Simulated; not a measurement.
## AlN: phonon calculation

- system: AlN (F-43m, 2 atoms in the cell)
- method: DFT PBEsol, scalar-relativistic, plane waves, PAW, no spin polarisation

The structure derives from a Materials Project entry. It belongs to a series of runs on one base structure; here: zone-centre phonons at -1 GPa. Figures and captions count atoms from 1; the log counts them from 0 in places.

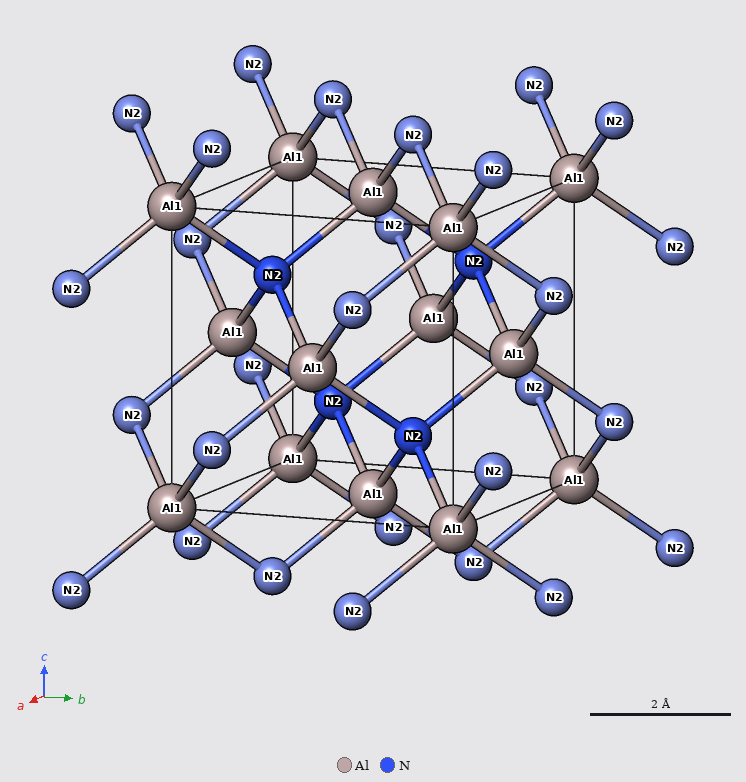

Figure 1. The structure (ball-and-stick view of the cell 4 times as large as that of the calculation, set on its symmetry axes, seen slightly off an axis; neighbours outside the cell are drawn fainter; atoms are numbered from 1 in the order of the input). Near neighbours in the crystal (not all of them lie inside the picture): Al has 4 N at 1.90 Å; N has 4 Al at 1.90 Å.

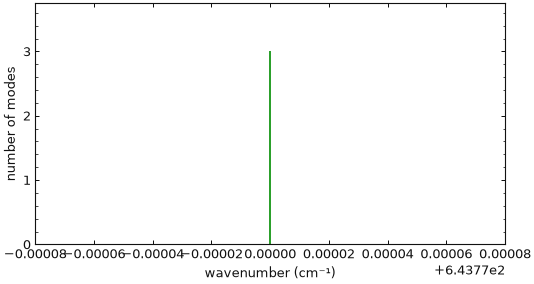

Figure 2. Optical phonons at the zone centre (no LO–TO term); neighbouring modes closer than 3 cm⁻¹ are counted in one stick. 3 modes from 644 to 644 cm⁻¹, none imaginary.

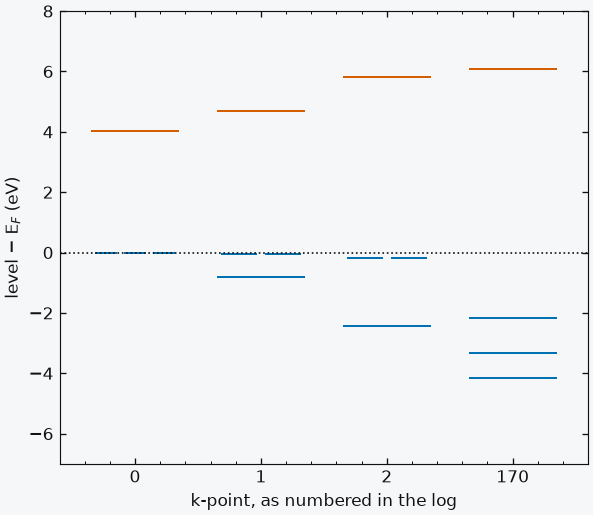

Figure 3. Kohn–Sham levels near the Fermi level (dotted) at the few k-points that the log prints; levels within 0.02 eV of each other stand side by side. Among these points the highest filled and lowest empty levels are 4.01 eV apart; the gap on the full mesh, 3.19 eV, has an edge at a point that isn't printed.

The input and output of the run follow.

## The input
```yaml
crystal:
  lattice:
    - [0.0, 2.1925229992, 2.1925229992]
    - [2.1925229992, 0.0, 2.1925229992]
    - [2.1925229992, 2.1925229992, 0.0]
  atoms:
    - { symbol: Al, position: [0.0, 0.0, 0.0] }
    - { symbol: "N", position: [0.75, 0.75, 0.75] }
basis:
  ecutwfc: 420
kpoints:
  mp_grid: { grid: [10, 10, 10] }
hamiltonian:
  xc: pbesol
scf:
  occupations: { method: fixed }
output:
  eigenvalues: true
phonons:
  method: dfpt
  dielectric: true
  rigid_motions: translations
  eigenvectors: true
```

Run as:
```bash
dft run input.yaml --threads 1 --pin off --max-ram 3072MiB --backend cpu --events-out ev --progress --plain --runs-dir out
```

## The program's output
```
Engine: dft, aarch64-unknown-linux-gnu
Pseudopotentials: kind: paw
Pseudopotential: Al, paw, valence charge 3, recommended cutoff 420 eV (normal), Al.paw
Pseudopotential: N, paw, valence charge 5, recommended cutoff 420 eV (normal), N.paw
Functional definition: PBEsol
  exchange = pbesol_x
  correlation = pbesol_c
Crystal: 2 atoms, lattice volume = 21.080 Å³
Basis set: ecut = 420 eV, 411 PW (Γ), exchange–correlation on 48×48×48 points (8 copies of the dense FFT grid, shifted against one another)
Bands: 8, of which v1, the nominal top of the filled ones, is band 4 counted from 1 (3 counted from 0)
Symmetry: 24 space group operations
k-points: 171 of 1000 (irreducible under 4 space group operations, time reversal used)
Non-local potential: Al, projectors of the file, l = 0: 2, l = 1: 2, l = 2: 1
Non-local potential: N, projectors of the file, l = 0: 2, l = 1: 2, l = 2: 1
PAW form: soft (Blöchl's): semilocal exchange-correlation on the pseudo side does not see the compensation charge
PAW frozen core: Al, regenerated for the run's functional, and the local potential with it (the file was generated under x = pbe(κ = 0.804, μ = 0.2195149727645171), c = pbe(β = 0.06672455060314922))
PAW frozen core: N, regenerated for the run's functional, and the local potential with it (the file was generated under x = pbe(κ = 0.804, μ = 0.2195149727645171), c = pbe(β = 0.06672455060314922))
PAW one-centre angular grid: Al, 110 points (default); XC on 64 Gauss nodes
PAW one-centre angular grid: N, 110 points (default); XC on 64 Gauss nodes
Initial density: superposition of atomic densities (neutral atoms: chi_scale 0, normalization atom), corrected by the library's trained network
Initial wavefunctions: pseudopotential atomic-orbital guess
Functional: x = pbesol(κ = 0.804, μ = 0.12345679012345678), c = pbesol(β = 0.046)
SCF iter   1: F=—  HF=-905.919825 eV  |F-HF|=—  |Δ(HF+E_count)|=         —  Δρ=9.90e-3  dr2=2.22e-2  ethr=1.77e-3  ⟨swp⟩=4.7  Hψ=9066  notcnv=0  defer=38
preconditioner: auto → none  [insulator: Δε(μ)=3.044 eV  Ē_g=15.125 eV  n_scr=0 (ndim 8)  ℏωp=22.9 eV  f_vac=0.000  ε∞_Penn≈3.3]
SCF iter   2: F=—  HF=-905.914375 eV  |F-HF|=—  |Δ(HF+E_count)|=   5.45e-3  Δρ=4.29e-3  dr2=3.05e-3  ethr=2.77e-4  ⟨swp⟩=2.7  Hψ=3429  notcnv=0  defer=333
SCF iter   3: F=—  HF=-905.913437 eV  |F-HF|=—  |Δ(HF+E_count)|=   9.38e-4  Δρ=6.13e-4  dr2=4.42e-5  ethr=3.81e-5  ⟨swp⟩=2.5  Hψ=2245  notcnv=0  defer=321
SCF iter   4: F=—  HF=-905.913436 eV  |F-HF|=—  |Δ(HF+E_count)|=   3.35e-7  Δρ=5.30e-5  dr2=1.98e-7  ethr=5.52e-7  ⟨swp⟩=2.0  Hψ=1883  notcnv=0  defer=3
SCF iter   5: F=—  HF=-905.913436 eV  |F-HF|=—  |Δ(HF+E_count)|=   1.88e-7  Δρ=4.87e-6  dr2=1.72e-9  ethr=2.47e-9  ⟨swp⟩=2.4  Hψ=2023  notcnv=0
SCF iter   6: F=-905.913436 eV  HF=-905.913436 eV  |F-HF|=1.91e-11  |Δ(HF+E_count)|=   1.64e-9  Δρ=4.60e-7  dr2=1.53e-11  ethr=1.25e-12  ⟨swp⟩=6.5  Hψ=7347  notcnv=0
SCF 1 converged in 6 iterations: F = -905.913436 eV  dr2 = 1.53e-11
  greatest PAW one-centre occupation: 0.785 electrons in one spin orbital (limit 2), on the N atom at site 1 (counted from 0), in its partial waves of l = 0
NSCF: frozen V_eff on 2 k-points
DFPT response loops at Γ: preconditioner auto → none (the input reference at scf.mixing.eps_inf says where Resta's filter doesn't serve); β = 0.50; Broyden in place of MSR1
── the response to a field inside a basis, on 10×10×10 k-points: an SCF that follows is theirs, and a resumed run solves both again ──
Bands: 5, of which v1, the nominal top of the filled ones, is band 4 counted from 1 (3 counted from 0)
k-points: 110 of 1000 (irreducible under 6 space group operations, time reversal used)
Initial density: handed on by an earlier stage of this run
Initial wavefunctions: pseudopotential atomic-orbital guess (no wavefunctions were taken with the density)
Eigensolver: Dense (110 Hₖ)
SCF iter   1: F=—  HF=-905.916418 eV  |F-HF|=—  |Δ(HF+E_count)|=         —  Δρ=5.12e-4  dr2=7.33e-6  ethr=1.00e-1
preconditioner: auto → none  [insulator: Δε(μ)=3.359 eV  Ē_g=11.234 eV  n_scr=0 (ndim 8)  ℏωp=22.9 eV  f_vac=0.000  ε∞_Penn≈5.1]
SCF iter   2: F=—  HF=-905.916425 eV  |F-HF|=—  |Δ(HF+E_count)|=   7.35e-6  Δρ=2.47e-4  dr2=2.09e-6  ethr=9.16e-8
SCF iter   3: F=—  HF=-905.916428 eV  |F-HF|=—  |Δ(HF+E_count)|=   2.92e-6  Δρ=9.01e-5  dr2=8.95e-7  ethr=2.61e-8
SCF iter   4: F=-905.916428 eV  HF=-905.916428 eV  |F-HF|=2.32e-9  |Δ(HF+E_count)|=   6.30e-8  Δρ=7.67e-6  dr2=3.45e-9  ethr=1.12e-8
SCF 1 converged in 4 iterations: F = -905.916428 eV  dr2 = 3.45e-9
DFPT response loops at Γ: mixed as the last ones told, above
SCF converged after 6 iterations
Free energy (F): -905.913436 eV
Harris-Foulkes:  -905.913436 eV  (|F-HF|=1.91e-11)
Internal energy: -905.913436 eV  (E = F + TS)
E sigma→0 (E₀):  -905.913436 eV
Fermi energy:    6.750850 eV
--- Per-component energies (eV) ---
  E_band       = 13.734287
  E_kinetic    = 158.312334
  E_local      = -222.734587  (includes V_loc(G=0)·N_el)
  E_nonlocal   = 55.634792
  E_hartree    = 76.520685
  E_xc         = -100.539832
  E_vxc        = -107.267175  (∫ρ·V_xc dr)
  E_paw        = -577.704464  (= ΣΔE_a)
  E_vpaw       = -23.252525  (= ΣTr[D̂ρ^β])
  E_aug_tail   = 0.000095  (compensation charges beyond the density's cutoff)
  E_ewald      = -295.449696
  E_core_change = 0.047238  (= ΣΔE_core)
  E_smearing   = -0.000000  (= −TS)
  E_closure    = -0.000000  (closes the sum)
  Σ components = -905.913436   (vs F -905.913436, Δ=0.00e0)
--- Band table (eV; the first three rows and the last of 171) ---
  k-point 0: bands = ["-8.1311", "6.7509", "6.7509", "6.7509", "10.7656", "19.1051", "19.1051", "19.1051"]
  k-point 1: bands = ["-7.9852", "5.9299", "6.6991", "6.6991", "11.4350", "18.7158", "19.2370", "19.2370"]
  k-point 2: bands = ["-7.5699", "4.3238", "6.5702", "6.5702", "12.5583", "17.9175", "19.1676", "19.1676"]
  k-point 170: bands = ["-5.4709", "2.5806", "3.4122", "4.5950", "12.8185", "17.2748", "18.4610", "19.3943"]
--- Phonons (Γ-DFPT): 2 representative perturbations + reference, on 171 of 1000 k-points (Σ response iterations 6) ---
  k mesh reduced under 4 symmetry operations, with k and −k counted as one. Each operation leaves every solved perturbation unchanged. A smaller set is not considered because the run solves the response to a homogeneous field
  ASR residual: 1.568e-4 → 0.000e0 eV/Å²; symmetrization residual: 9.953e-7 eV/Å²
  ASR residual per site (eV/Å²): 7.10e-5 1.57e-4
  Γ frequencies (cm⁻¹): 0.00 0.00 0.00 643.77 643.77 643.77
  ε∞ (high-frequency dielectric tensor):
        4.655474     0.000000    -0.000000
        0.000000     4.655474     0.000000
       -0.000000     0.000000     4.655474
  ε⁰ (static dielectric tensor: ions relaxed, cell fixed):
        8.622849     0.000000    -0.000000
        0.000000     8.622849     0.000000
       -0.000000     0.000000     8.622849
  ε⁰ − ε∞ (ionic part):
        3.967375     0.000000    -0.000000
        0.000000     3.967375     0.000000
       -0.000000     0.000000     3.967375
  softest optical mode at Γ: 643.77 cm⁻¹; the repairs (sum rule, projections) moved no ω² at Γ by more than (1.78 cm⁻¹)²
  Born effective charges Z* (e; rows j = field, columns β = displacement):
    site 0:
         2.54846    0.00000    0.00000
        -0.00000    2.54846    0.00000
        -0.00000    0.00000    2.54846
    site 1:
        -2.54846   -0.00000   -0.00000
         0.00000   -2.54846   -0.00000
         0.00000   -0.00000   -2.54846
  Z* charge neutrality: 1.058e-3 e pre-enforcement
  solved inside a basis spanned on kpoints, on 10×10×10 k-points, its susceptibility summed on 14×14×14: ε∞ is read to err by 1.2e-2, Z* by 9.2e-3 e (field_mesh: kpoints solves on kpoints); Z* is corrected for what the basis lacks
  optical modes at Γ without the LO–TO term, one row a degenerate level:
      ω (cm⁻¹)  modes    IR ((D/Å)²/amu)
        643.77      3            48.7517
  optical modes at Γ + LO–TO along q̂ = [1.0000, 0.0000, 0.0000]:
      ω (cm⁻¹)  modes    IR ((D/Å)²/amu)
        643.77      2            32.5011
        876.14      1            16.2506
  optical modes at Γ + LO–TO along q̂ = [0.0000, 1.0000, 0.0000]:
      ω (cm⁻¹)  modes    IR ((D/Å)²/amu)
        643.77      2            32.5011
        876.14      1            16.2506
  optical modes at Γ + LO–TO along q̂ = [0.0000, 0.0000, 1.0000]:
      ω (cm⁻¹)  modes    IR ((D/Å)²/amu)
        643.77      2            32.5011
        876.14      1            16.2506
```

## File optical_modes.tsv
```
# format = dft-optical-modes/1
# cell_volume_ang3 = 2.107960501389716e1
# eps_inf = 4.65547353079832e0 9.25185853854297e-18 -1.2432184911167116e-17 9.25185853854297e-18 4.655473530798318e0 3.700743415417188e-17 -1.2432184911167116e-17 3.700743415417188e-17 4.655473530798319e0
# One row of degenerate optical modes each, rigid motions of the cell and of its bodies left out; wavenumber_inv_cm is that of the modes' mean omega^2, negative where that is. nan stands for what is not given.
# A row whose q is 0 0 0 is without the LO-TO term; the others hold that term of the approach to the zone centre along q, a Cartesian unit vector.
# oscillator_strength: the sum of Re conj(p) p^T over the row's modes, p that of Z* e/sqrt(mass) over the atoms, about the cell's centre of mass, e the mode's unit eigenvector; ir_intensity: its trace, 23.0708 in its unit to 1 in that of the other. The rows at q 0 0 0 hold the undamped dielectric function at nu cm^-1, of a cell of V A^3: eps_inf + (4.92064e7/V) sum oscillator_strength/(nu_row |nu_row| - nu^2). That is of the vibrations: a cell of net charge Q e and mass M amu holds -(4.92064e7/V) Q^2/(M nu^2) besides, of its free fall, and where the turns of a body are left out the sum lacks their strength.
# q_x	q_y	q_z	wavenumber_inv_cm	degeneracy	ir_intensity[(D/angstrom)^2/amu]	oscillator_strength_xx[e^2/amu]	oscillator_strength_xy[e^2/amu]	oscillator_strength_xz[e^2/amu]	oscillator_strength_yy[e^2/amu]	oscillator_strength_yz[e^2/amu]	oscillator_strength_zz[e^2/amu]
0e0	0e0	0e0	6.437707864664166e2	3	4.875171655532008e1	7.043791040946636e-1	3.515779697321702e-18	-1.0718945226085903e-18	7.043791040946638e-1	5.551115123125783e-17	7.043791040946636e-1
1e0	0e0	0e0	6.437707864664166e2	2	3.250114437021339e1	3.899449597364125e-35	4.954024832313243e-18	1.7101304334348705e-18	7.043791040946636e-1	0e0	7.043791040946636e-1
1e0	0e0	0e0	8.761424437331933e2	1	1.6250572185106694e1	7.043791040946636e-1	-1.4382451349915419e-18	-2.7820249560434605e-18	2.9366985140559192e-36	5.680511865265139e-36	1.0987922286531178e-35
0e0	1e0	0e0	6.437707864664166e2	2	3.250114437021339e1	7.043791040946636e-1	-1.4382451349915419e-18	-1.0718945226085908e-18	2.9366985140559192e-36	4.555731694334864e-30	7.043791040946636e-1
0e0	1e0	0e0	8.761424437331937e2	1	1.6250572185106694e1	3.484254699849518e-35	4.954024832313243e-18	8.542982904583656e-35	7.043791040946636e-1	1.2146686478793528e-17	2.094638974331029e-34
0e0	0e0	1e0	6.437707864664166e2	2	3.250114437021339e1	7.043791040946636e-1	3.515779697321699e-18	-2.7820249560434605e-18	7.043791040946635e-1	2.237723732670777e-18	1.8096888856733517e-35
0e0	0e0	1e0	8.761424437331934e2	1	1.6250572185106694e1	4.151948975146054e-36	-1.6580509202507387e-34	1.7101304334348695e-18	6.621306934648961e-33	-6.829282719703307e-17	7.043791040946636e-1
```

## Key numbers

- outcome: converged
- space group (tolerance 0.01 Å): F-43m (216)
- electrons treated: 8
- free energy: −905.9134 eV
- Fermi energy: 6.751 eV
- gap on the k-point mesh: 3.19 eV
- ε∞ (xx, yy, zz): 4.66, 4.66, 4.66
- Born charges (mean of the diagonal): Al1 (2.55 e); N2 (−2.55 e)
- hardware: 1 thread of Arm Neoverse V1, 112 GiB of memory available, shared host
- wall time: 30 s
- peak memory: 0.43 GiB
